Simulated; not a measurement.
## Two runs on TiAl3

System: TiAl3 (4 atoms in the cell).
Method of run 1: DFT PBE, scalar-relativistic, plane waves, PAW, no spin polarisation.

The structure derives from a Materials Project entry. Text and figures count atoms from 1; the logs count them from 0 in places.

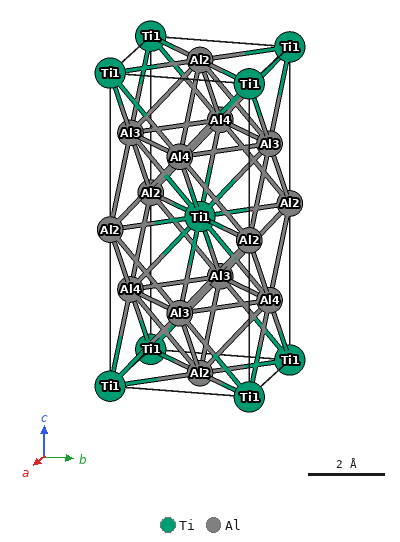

Fig. 1: The structure as given in the input (ball-and-stick view of the cell 2 times as large as that of the calculation, set on its symmetry axes, seen slightly off an axis; atoms are numbered from 1 in the order of the input). An atom can appear more than once, as a periodic image. Near neighbours in the periodic cell (some may lie outside the picture): Ti has 12 Al at 2.72 to 2.89 Å; Al has 8 Al at 2.72 to 2.89 Å and 4 Ti at 2.72 to 2.89 Å.

Input, run 1:
```yaml
crystal:
  lattice:
    - [-1.9226734295, 1.9226734295, 4.3114047958]
    - [1.9226734295, -1.9226734295, 4.3114047958]
    - [1.9226734295, 1.9226734295, -4.3114047958]
  atoms:
    - { symbol: Ti, position: [0.0, 0.0, 0.0] }
    - { symbol: Al, position: [0.5, 0.5, 0.0] }
    - { symbol: Al, position: [0.75, 0.25, 0.5] }
    - { symbol: Al, position: [0.25, 0.75, 0.5] }
basis:
  ecutwfc: 420
kpoints:
  mp_grid: { grid: [16, 16, 16] }
  band_path:
    path:
      - [[0.0, 0.0, 0.0], [0.0, 0.0, 0.5], [0.25, 0.25, 0.25], [0.0, 0.5, 0.0], [0.0, 0.0, 0.0], [0.5, 0.5, -0.5], [0.29971798, 0.70028202, -0.29971798]]
      - [[-0.29971798, 0.29971798, 0.29971798], [0.0, 0.0, 0.0]]
      - [[0.0, 0.0, 0.5], [-0.09943596, 0.09943596, 0.5]]
      - [[0.5, 0.5, -0.09943596], [0.5, 0.5, -0.5]]
    npoints: 14
hamiltonian:
  xc: pbe
scf:
  occupations: { method: gaussian, width: 0.1 }
  n_extra_bands: 10
output:
  forces: true
  stress: true
  eigenvalues: true
  populations: true
  dos: { projected: true, de: 0.02, nscf_kmesh: { grid: [24, 24, 24] } }
  bader: true
  write_density: true
  write_potential: true
  elf: true
  volumetric_format: npy
```

Launched with:
```bash
dft run input.yaml --threads 1 --pin off --max-ram 2560MiB --backend cpu --events-out ev --progress --plain --runs-dir out
```

Hardware: 1 thread of Arm Neoverse V1, 24 GiB of memory available, shared host.

Output, shortened to warnings, some set-up lines, iterations and results (run 1):
```
Basis set: ecut = 420 eV, 1299 PW (Γ), exchange–correlation on 72×72×72 points (8 copies of the dense FFT grid, shifted against one another)
Symmetry: 16 space group operations
k-points: 349 of 4096
Initial density: superposition of atomic densities (neutral atoms: chi_scale 0, normalization atom), corrected by the library's trained network
[...]
SCF iter   1: F=—  HF=-4113.767438 eV  |F-HF|=—  |Δ(HF+E_count)|=         —  Δρ=3.16e-3  dr2=8.94e-3  ethr=1.77e-3  ⟨swp⟩=6.3  Hψ=41033  notcnv=0  defer=35
SCF iter   2: F=—  HF=-4113.766453 eV  |F-HF|=—  |Δ(HF+E_count)|=   9.85e-4  Δρ=2.03e-3  dr2=4.17e-3  ethr=4.26e-5  ⟨swp⟩=1.0  Hψ=10121  notcnv=0  defer=56
SCF iter   3: F=—  HF=-4113.765917 eV  |F-HF|=—  |Δ(HF+E_count)|=   5.37e-4  Δρ=4.73e-4  dr2=1.96e-4  ethr=1.98e-5  ⟨swp⟩=1.9  Hψ=6939  notcnv=0  defer=56
SCF iter   4: F=—  HF=-4113.765895 eV  |F-HF|=—  |Δ(HF+E_count)|=   2.12e-5  Δρ=9.39e-5  dr2=7.45e-6  ethr=9.34e-7  ⟨swp⟩=1.6  Hψ=6505  notcnv=0  defer=56
SCF iter   5: F=—  HF=-4113.765908 eV  |F-HF|=—  |Δ(HF+E_count)|=   1.29e-5  Δρ=3.58e-5  dr2=1.38e-6  ethr=3.55e-8  ⟨swp⟩=1.0  Hψ=6106  notcnv=0  defer=56
SCF iter   6: F=-4113.765908 eV  HF=-4113.765908 eV  |F-HF|=5.49e-8  |Δ(HF+E_count)|=   1.85e-7  Δρ=6.87e-6  dr2=6.43e-8  ethr=4.76e-10  ⟨swp⟩=9.4  Hψ=42234  notcnv=0
SCF 1 converged in 6 iterations: F = -4113.765908 eV  dr2 = 6.43e-8
NSCF: frozen V_eff on 130 k-points
NSCF: frozen V_eff on 1063 k-points
SCF converged after 6 iterations
Free energy (F): -4113.765908 eV
Harris-Foulkes:  -4113.765908 eV  (|F-HF|=5.49e-8)
Internal energy: -4113.757157 eV  (E = F + TS)
E sigma→0 (E₀):  -4113.761533 eV
Entropy (-TS):   -0.008751 eV (-2.188 meV/atom)
Fermi energy:    9.491855 eV
--- Per-component energies (eV) ---
  E_band       = -154.590078
  E_kinetic    = 343.018032
  E_local      = -1196.805861  (includes V_loc(G=0)·N_el)
  E_nonlocal   = 40.162250
  E_hartree    = 526.207434
  E_xc         = -217.838004
  E_vxc        = -210.365978  (∫ρ·V_xc dr)
  E_paw        = -2450.612821  (= ΣΔE_a)
  E_vpaw       = -183.003358  (= ΣTr[D̂ρ^β])
  E_aug_tail   = 0.000117  (compensation charges beyond the density's cutoff)
  E_ewald      = -1157.888303
  E_smearing   = -0.008751  (= −TS)
  E_closure    = 0.000000  (closes the sum)
  Σ components = -4113.765908   (vs F -4113.765908, Δ=0.00e0)
--- Forces (eV/Å), atoms counted from 1 ---
  atom   1  Ti    -0.00000000     0.00000000     0.00000000
  atom   2  Al    -0.00000000     0.00000000     0.00000000
  atom   3  Al    -0.00000000     0.00000000     0.00000000
  atom   4  Al    -0.00000000    -0.00000000     0.00000000
  max |Σ_I F_I| component: 1.73e-17 eV/Å
--- Stress (GPa, compression-positive) ---
       -0.007711       0.000000       0.000000
        0.000000      -0.007711       0.000000
        0.000000       0.000000      -0.023196
  P = ⅓ Tr σ = -0.0129 GPa (-0.129 kbar)
--- Löwdin populations: 4 sites ---
  site symbol       q [e]
     0     Ti     11.5037
     1     Al      3.0927
     2     Al      3.1282
     3     Al      3.1282
  spilling = 0.007013 (of n_electrons = 21.000000)
--- Bader charges: 4 sites ---
  site symbol  charge [e]  shift [e]
     0     Ti      0.8147     0.0004
     1     Al     -0.2550     0.0004
     2     Al     -0.2798     0.0000
     3     Al     -0.2798     0.0000
  estimated error of the sums over rays = 6.2e-4 e
```

The input of run 2 differs as follows (lines with − go, lines with + come):
```diff
-  xc: pbe
+  xc: lda
-  write_density: true
-  write_potential: true
-  elf: true
-  volumetric_format: npy
```

Predict how the results change.

The total energies belong to different methods, so their difference says nothing on which is more stable or more accurate. The pressure goes from −0.01 to −5.37 GPa. The functional changes from PBE to LDA. Along LDA, PBEsol, PBE and RPBE the binding weakens and the preferred volume grows, so the same cell is under more pressure with the later ones. The number of SCF iterations is the same.

Output, shortened to warnings, some set-up lines, iterations and results (run 2):
```
Basis set: ecut = 420 eV, 1299 PW (Γ)
Symmetry: 16 space group operations
k-points: 349 of 4096
Initial density: superposition of atomic densities (neutral atoms: chi_scale 0, normalization atom), corrected by the library's trained network
[...]
SCF iter   1: F=—  HF=-3990.555485 eV  |F-HF|=—  |Δ(HF+E_count)|=         —  Δρ=4.27e-3  dr2=8.09e-3  ethr=1.77e-3  ⟨swp⟩=6.3  Hψ=41422  notcnv=0  defer=34
SCF iter   2: F=—  HF=-3990.554078 eV  |F-HF|=—  |Δ(HF+E_count)|=   1.41e-3  Δρ=2.52e-3  dr2=3.11e-3  ethr=3.85e-5  ⟨swp⟩=1.0  Hψ=10121  notcnv=0  defer=61
SCF iter   3: F=—  HF=-3990.553303 eV  |F-HF|=—  |Δ(HF+E_count)|=   7.75e-4  Δρ=4.38e-4  dr2=1.94e-4  ethr=1.48e-5  ⟨swp⟩=2.2  Hψ=8408  notcnv=0  defer=61
SCF iter   4: F=—  HF=-3990.553263 eV  |F-HF|=—  |Δ(HF+E_count)|=   3.99e-5  Δρ=1.24e-4  dr2=1.69e-5  ethr=9.23e-7  ⟨swp⟩=1.2  Hψ=6171  notcnv=0  defer=61
SCF iter   5: F=—  HF=-3990.553260 eV  |F-HF|=—  |Δ(HF+E_count)|=   2.79e-6  Δρ=2.82e-5  dr2=6.67e-7  ethr=8.04e-8  ⟨swp⟩=1.2  Hψ=6349  notcnv=0  defer=61
SCF iter   6: F=-3990.553260 eV  HF=-3990.553260 eV  |F-HF|=3.44e-9  |Δ(HF+E_count)|=   7.78e-8  Δρ=4.06e-6  dr2=1.05e-8  ethr=4.76e-10  ⟨swp⟩=7.7  Hψ=35556  notcnv=0
SCF 1 converged in 6 iterations: F = -3990.553260 eV  dr2 = 1.05e-8
NSCF: frozen V_eff on 130 k-points
NSCF: frozen V_eff on 1063 k-points
SCF converged after 6 iterations
Free energy (F): -3990.553260 eV
Harris-Foulkes:  -3990.553260 eV  (|F-HF|=3.44e-9)
Internal energy: -3990.544447 eV  (E = F + TS)
E sigma→0 (E₀):  -3990.548853 eV
Entropy (-TS):   -0.008813 eV (-2.203 meV/atom)
Fermi energy:    9.240644 eV
--- Per-component energies (eV) ---
  E_band       = -156.651215
  E_kinetic    = 342.940604
  E_local      = -1203.352329  (includes V_loc(G=0)·N_el)
  E_nonlocal   = 45.961107
  E_hartree    = 526.615228
  E_xc         = -215.614955
  E_vxc        = -210.739589  (∫ρ·V_xc dr)
  E_paw        = -2329.698986  (= ΣΔE_a)
  E_vpaw       = -184.689847  (= ΣTr[D̂ρ^β])
  E_aug_tail   = 0.000089  (compensation charges beyond the density's cutoff)
  E_ewald      = -1157.888303
  E_core_change = 0.493100  (= ΣΔE_core)
  E_smearing   = -0.008813  (= −TS)
  E_closure    = 0.000000  (closes the sum)
  Σ components = -3990.553260   (vs F -3990.553260, Δ=0.00e0)
--- Forces (eV/Å), atoms counted from 1 ---
  atom   1  Ti    -0.00000000     0.00000000     0.00000000
  atom   2  Al    -0.00000000    -0.00000000     0.00000000
  atom   3  Al    -0.00000000     0.00000000     0.00000000
  atom   4  Al     0.00000000     0.00000000     0.00000000
  max |Σ_I F_I| component: 3.12e-17 eV/Å
--- Stress (GPa, compression-positive) ---
       -5.540629      -0.000000       0.000000
       -0.000000      -5.540629      -0.000000
        0.000000       0.000000      -5.040509
  P = ⅓ Tr σ = -5.3739 GPa (-53.739 kbar)
--- Löwdin populations: 4 sites ---
  site symbol       q [e]
     0     Ti     11.5325
     1     Al      3.0853
     2     Al      3.1216
     3     Al      3.1216
  spilling = 0.006624 (of n_electrons = 21.000000)
--- Bader charges: 4 sites ---
  site symbol  charge [e]  shift [e]
     0     Ti      0.6785     0.0007
     1     Al     -0.1986     0.0007
     2     Al     -0.2399     0.0000
     3     Al     -0.2399     0.0000
  estimated error of the sums over rays = 6.9e-4 e
```

The two runs side by side:

| quantity | run 1 | run 2 |
| --- | --- | --- |
| outcome | converged | converged |
| free energy per atom (eV) | −1028.4415 | −997.6383 |
| energy per atom, smearing taken to zero (eV) | −1028.4404 | −997.6372 |
| gap on the mesh (eV) | 0.00 | 0.00 |
| pressure (GPa) | −0.01 | −5.37 |
| largest force (eV/Å) | 0.000 | 0.000 |
| SCF iterations | 6 | 6 |
| irreducible k-points | 349 | 349 |
| plane waves at Γ | 1299 | 1299 |
| wall time (shared host) | 1.7 min | 97 s |

For run 2: The cell is under a tension of 5.4 GPa at this level, so it is not at its volume of zero pressure.
